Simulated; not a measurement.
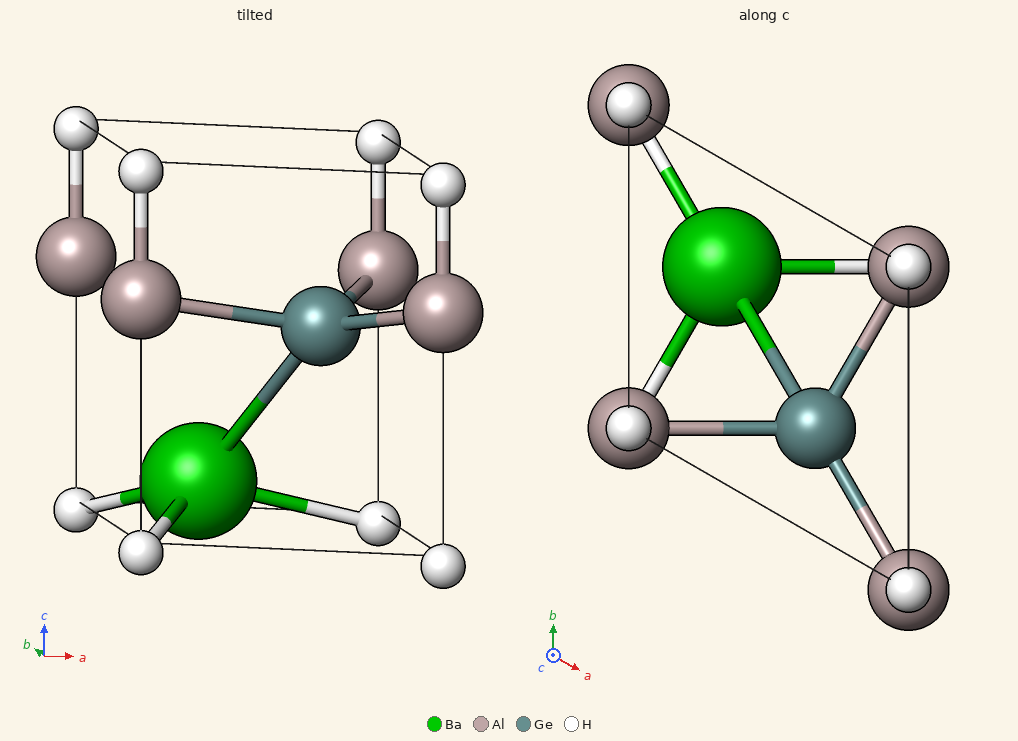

The image is a ball-and-stick drawing of a crystal, viewed slightly off an axis and along the c axis. The parallelepiped is the conventional unit cell.

BaAlGeH, space group P3m1 (No. 156), a = 4.201 Å, b = 4.201 Å, c = 5.085 Å, α = 90.00°, β = 90.00°, γ = 120.00°. It goes back to a structure listed in the Materials Project. The cell was then strained or its atoms displaced on purpose. A calculation with the program used it as input.

This one geometry was computed with an electronic-structure code (DFT, plane waves, PAW) at three levels of theory: r2SCAN, HSE06 and PBE. It was relaxed with r2SCAN and then strained.

**How does the band gap change with the level of theory?**

PBE: a gap of 0.82 eV, indirect; r2SCAN: a gap of 1.10 eV, indirect; HSE06: a gap of 1.28 eV, indirect.

**Collect the results in a table.**

| level | cutoff (eV) | k-mesh of the run's cell | gap (eV) | pressure (GPa) |
| --- | --- | --- | --- | --- |
| r2SCAN | 500 | 12×12×6 | 1.10 | 6.7 |
| HSE06 | 420 | 6×6×4 | 1.28 | 6.4 |
| PBE | 420 | 12×12×6 | 0.82 | 7.0 |

Gaps are taken on the k-mesh, the band path or extra points of each run.

Wall time of the runs with 4 atoms in the input: PBE single point, 10 s; r2SCAN single point, 21 s; HSE06 single point, 2.7 min. They ran on 4 threads of Arm Neoverse N1. This isn't a like-for-like benchmark. The hosts were shared, and the program was a development build.
